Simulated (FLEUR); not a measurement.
# A series of single points on GaP

System: GaP (4 atoms in the cell).
Method: Kohn-Sham DFT of a periodic cell, PBEsol, all-electron, no spin polarisation (FLEUR MaX-R8.1 (later development tree)).

The 7 runs differ only in the geometry, by an even scaling of the cell at fixed fractional positions. The structure derives from a Materials Project entry.

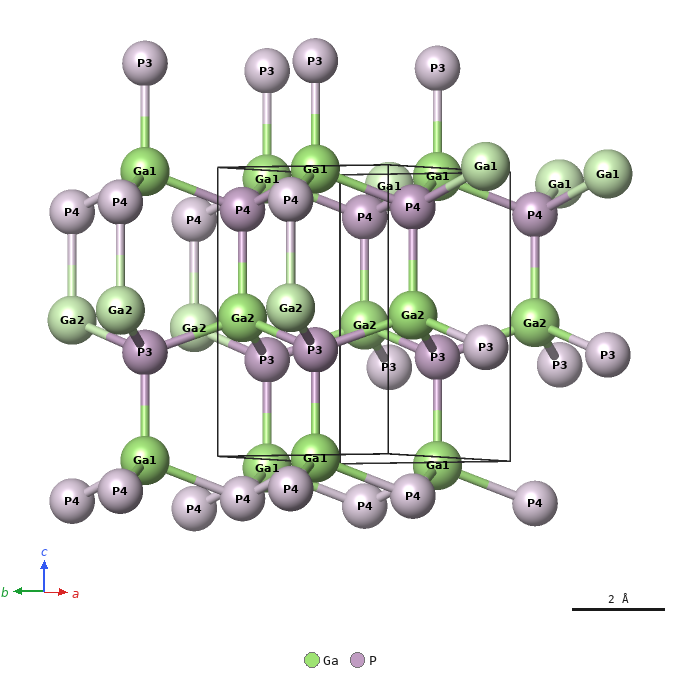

Figure 1. The structure of run 4 (ball-and-stick view of the cell of the calculation, repeated 2 × 2 × 1, seen at an oblique angle; neighbours outside the cell are drawn fainter; atoms are numbered from 1 in the order of the input). An atom can appear more than once, as a periodic image.

### Input of run 4
```
<?xml version="1.0" encoding="UTF-8" standalone="no"?>
<fleurInput fleurInputVersion="0.39">
   <comment>
      GaP                                                                                                 
   </comment>
   <calculationSetup>
      <cutoffs Kmax="5.21" Gmax="16.2" GmaxXC="16.2" numbands="0"/>
      <scfLoop itmax="60" minDistance="0.00001" maxIterBroyd="15" imix="Anderson" alpha="0.05" precondParam="0.0" spinf="2.0" sdNocoIR="T"/>
      <coreElectrons ctail="T" frcor="F" kcrel="0" coretail_lmax="0"/>
      <xcFunctional name="PBEs" relativisticCorrections="F"/>
      <magnetism jspins="1"/>
      <soc l_soc="F" theta="0.0" phi="0.0" spav="F"/>
      <expertModes spex="0" secvar="F"/>
      <geometryOptimization l_f="F" forcealpha="1.0" forcemix="BFGS" epsdisp="0.00001" epsforce="0.00001"/>
      <ldaU l_linMix="F" mixParam="0.05" spinf="1.0"/>
   </calculationSetup>
   <cell>
      <bzIntegration valenceElectrons="64.0" mode="hist" fermiSmearingEnergy="0.00183747">
         <kPointListSelection listName="default-1"/>
         <!-- k-points included here -->
         <xi:include xmlns:xi="http://www.w3.org/2001/XInclude" href="kpts.xml"> </xi:include>
      </bzIntegration>
      <!-- symmetry operations included here -->
      <xi:include xmlns:xi="http://www.w3.org/2001/XInclude" href="sym.xml"> </xi:include>
      <bulkLattice scale="1.0">
         <bravaisMatrix>
            <row-1>    7.2597965395977928     0.0000000000000000     0.0000000000000000</row-1>
            <row-2>   -3.6298982697988964     6.2871682296698230     0.0000000000000000</row-2>
            <row-3>    0.0000000000000000     0.0000000000000000    11.9675084252153958</row-3>
         </bravaisMatrix>
      </bulkLattice>
   </cell>
   <atomSpecies>
      <species name="Gallium (Ga)" element="Ga" atomicNumber="31">
         <mtSphere radius="2.13" gridPoints="725" logIncrement="0.017"/>
         <atomicCutoffs lmax="9" lnonsphr="9"/>
         <electronConfig flipSpins="F">
            <coreConfig>(1s1/2) (2s1/2) (2p1/2) (2p3/2)</coreConfig>
            <valenceConfig>(3s1/2) (3p1/2) (3p3/2) (4s1/2) (3d3/2) (3d5/2) (4p1/2) (4p3/2)</valenceConfig>
            <stateOccupation state="(4p1/2)" spinUp="0.166667" spinDown="0.166667"/>
            <stateOccupation state="(4p3/2)" spinUp="0.333333" spinDown="0.333333"/>
         </electronConfig>
         <energyParameters s="4" p="4" d="3" f="4"/>
         <lo type="SCLO" l="0" n="3" eDeriv="0"/>
         <lo type="SCLO" l="1" n="3" eDeriv="0"/>
         <lo type="SCLO" l="1" n="3" eDeriv="1"/>
         <lo type="HELO" l="2" n="4" eDeriv="0"/>
         <lo type="HELO" l="2" n="4" eDeriv="1"/>
         <lo type="SCLO" l="3" n="4" eDeriv="2"/>
      </species>
      <species name="Phosphorous (P)" element="P" atomicNumber="15">
         <mtSphere radius="1.88" gridPoints="639" logIncrement="0.018"/>
         <atomicCutoffs lmax="8" lnonsphr="8"/>
         <electronConfig flipSpins="F">
            <coreConfig>(1s1/2) (2s1/2)</coreConfig>
            <valenceConfig>(2p1/2) (2p3/2) (3s1/2) (3p1/2) (3p3/2)</valenceConfig>
            <stateOccupation state="(3p1/2)" spinUp="0.500000" spinDown="0.500000"/>
            <stateOccupation state="(3p3/2)" spinUp="1.000000" spinDown="1.000000"/>
         </electronConfig>
         <energyParameters s="3" p="3" d="3" f="4"/>
         <lo type="SCLO" l="1" n="2" eDeriv="0"/>
         <lo type="SCLO" l="0" n="3" eDeriv="2"/>
         <lo type="SCLO" l="2" n="3" eDeriv="2"/>
         <lo type="SCLO" l="3" n="4" eDeriv="2"/>
      </species>
   </atomSpecies>
   <atomGroups>
      <atomGroup species="Gallium (Ga)">
         <relPos label="                   1">1.000/3.000 -1.000/3.000 .0000544900</relPos>
         <relPos label="                   2">-1.000/3.000 1.000/3.000 -.4999455100</relPos>
         <force calculate="T" relaxXYZ="TTT"/>
      </atomGroup>
      <atomGroup species="Phosphorous (P)">
         <relPos label="                   3">1.000/3.000 -1.000/3.000 .3739455100</relPos>
         <relPos label="                   4">-1.000/3.000 1.000/3.000 -.1260544900</relPos>
         <force calculate="T" relaxXYZ="TTT"/>
      </atomGroup>
   </atomGroups>
   <output dos="F" band="F" slice="F">
      <checks vchk="F" cdinf="F"/>
      <bandDOS minEnergy="-.5*Htr" maxEnergy="0.5*Htr" sigma="0.015" storeEVData="T"/>
      <vacuumDOS vacdos="F" integ="F" star="F" nstars="0" locx1="0.0" locy1="0.0" locx2="0.0" locy2="0.0" nstm="0" tworkf="0.0"/>
      <unfoldingBand unfoldBand="F" supercellX="1" supercellY="1" supercellZ="1"/>
      <plotting iplot="0" polar="F">
         <plot TwoD="T" vec1="  1.0  0.0  0.0" vec2="  0.0  1.0  0.0" vec3="  0.0  0.0  1.0" zero="  0.0  0.0  0.0" file="plot"/>
      </plotting>
      <chargeDensitySlicing numkpt="0" minEigenval="0.0" maxEigenval="0.0" nnne="0" pallst="F"/>
      <specialOutput eonly="F"/>
      <moessbauerParams electricFieldGradient="T" isomerShift="T" coreHyperfine="T" valenceHyperfine="T"/>
      <magneticCircularDichroism mcd="F" energyLo="-10.0" energyUp="0.0"/>
   </output>
  <!-- We include the file relax.xml here to enable relaxations (see documentation) -->
  <xi:include xmlns:xi="http://www.w3.org/2001/XInclude" href="relax.xml"> <xi:fallback/> </xi:include>
</fleurInput>
```

Command:
```bash
inpgen -f crystal.txt -profile fastHighL; mpirun -n 4 fleur_MPI -pe_per_kpt 1
```

Run 6 has the same physical settings and fractional positions; its lattice vectors (Å) are:
```
   3.892274    0.000000    0.000000
  -1.946137    3.370808    0.000000
   0.000000    0.000000    6.416270
```

### Results, with one run withheld

| run | volume per atom (Å³) | free energy per atom, from the lowest run given (meV) | gap on the mesh (eV) |
| --- | --- | --- | --- |
| 1 | 19.022 | 16.48 | 1.32 |
| 2 | 19.427 | 5.99 | 1.35 |
| 3 | 19.831 | 0.68 | 1.33 |
| 4 | 20.236 | 0.00 | 1.28 |
| 5 | 20.641 | 3.48 | 1.23 |
| 6 | 21.046 | ? | ? |
| 7 | 21.450 | 21.21 | 1.13 |

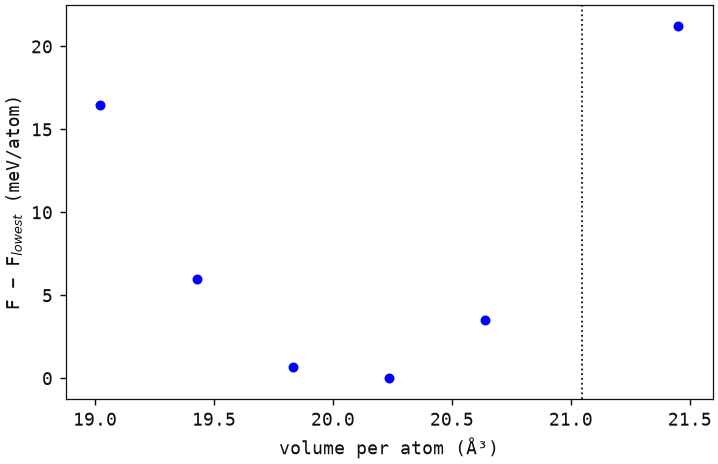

Figure 2. Free energy per atom of the runs given; the dotted line marks run 6.

Estimate the energy of run 6 from the others.

A cubic polynomial in V^(−2/3) (the Birch–Murnaghan form), fitted to the 6 runs given, misses them by under 0.01 meV per atom. With x = V^(−2/3) − 0.13538 Å⁻², it reads F = −0.25273 + 114.43 x + 6.5358e+05 x² + 1.0462e+06 x³ (meV per atom). At run 6 it gives 10.69 meV per atom, and the run itself gives 10.68. The fit has its minimum at 20.095 Å³ per atom, where V d²F/dV² gives 84.7 GPa. Cell shape and fractional positions are held, so this is the stiffness under even scaling; the relaxed bulk modulus wasn't computed. The gap on the mesh lies between 1.13 eV (run 7) and 1.35 eV (run 2); run 6 has 1.18 eV. These are gaps of this functional on this mesh, which can miss the band edges; they aren't the measured gap.

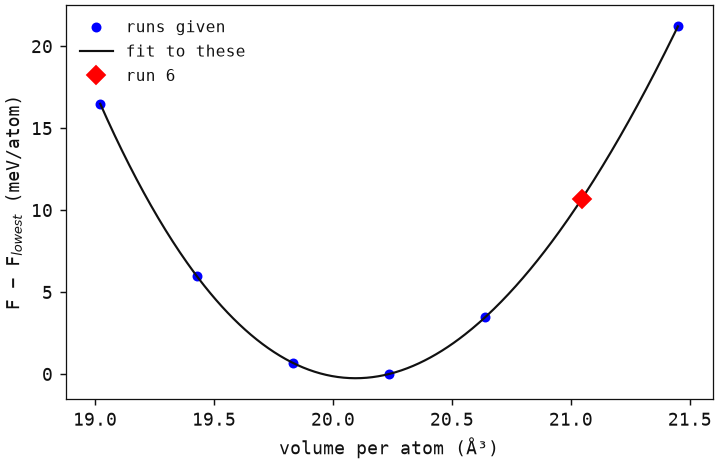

Figure 3. The fit and the withheld run.

### Output (run 6)
```
Welcome to FLEUR        (www.flapw.de)
      MaX-Release 8.1          (www.max-centre.eu)

 ========== k-point set info ==========
 Selected k-point list: default-1
 k-point list type: mesh
 8 x 8 x 4
 Number of k points: 30

 ------------Calculation Setup---------------------------
 Number of MPI-tasks      :            4
 Number of PE/node        :            4
 Number of OMP-threads    :            1
 Using exactly            1  PE per kpt
 k-points in parallel     :            4
 pe's per k-point         :            1
 No of k-point loops      :            7
 Info/Warning             : your k-point parallelism is not fully load-balanced
 Eigenvalue solver        :       lapack
 Number of basis functions:         1540
 Using exactly            1  PE per kpt
 Using exactly            1  PE per kpt
 Using exactly            1  PE per kpt
 Approximate size of matrices (H+S) per k-point:         0.071 GB
 --------------------------------------------------------

 Iteration:     1   Distance:       7.65199864 me/bohr^3

 Iteration:     2   Distance:       6.98370665 me/bohr^3

 Iteration:     3   Distance:       3.86429878 me/bohr^3

 Iteration:     4   Distance:       1.21671365 me/bohr^3

 Iteration:     5   Distance:       0.98694884 me/bohr^3

 Iteration:     6   Distance:       0.23290882 me/bohr^3

 Iteration:     7   Distance:       0.10130081 me/bohr^3

 Iteration:     8   Distance:       0.02890867 me/bohr^3

 Iteration:     9   Distance:       0.00580639 me/bohr^3

 Iteration:    10   Distance:       0.00318019 me/bohr^3

 Iteration:    11   Distance:       0.00107310 me/bohr^3

 Iteration:    12   Distance:       0.00038172 me/bohr^3

 Iteration:    13   Distance:       0.00012955 me/bohr^3

 Iteration:    14   Distance:       0.00003585 me/bohr^3

 Iteration:    15   Distance:       0.00002743 me/bohr^3

 Iteration:    16   Distance:       0.00002428 me/bohr^3

 Iteration:    17   Distance:       0.00000969 me/bohr^3

 ********************************************************************
 Run finished successfully
 Stop message:
   all done
 ********************************************************************
```

Wall times with 4 atoms in the input: PBEsol equation of state (6 runs), 2.7 to 3.4 min each; PBEsol single point, 3.2 min. They ran on 4 MPI ranks of Intel Xeon 6975P-C (Granite Rapids). This isn't a like-for-like benchmark. The hosts were shared, so the times are rough.
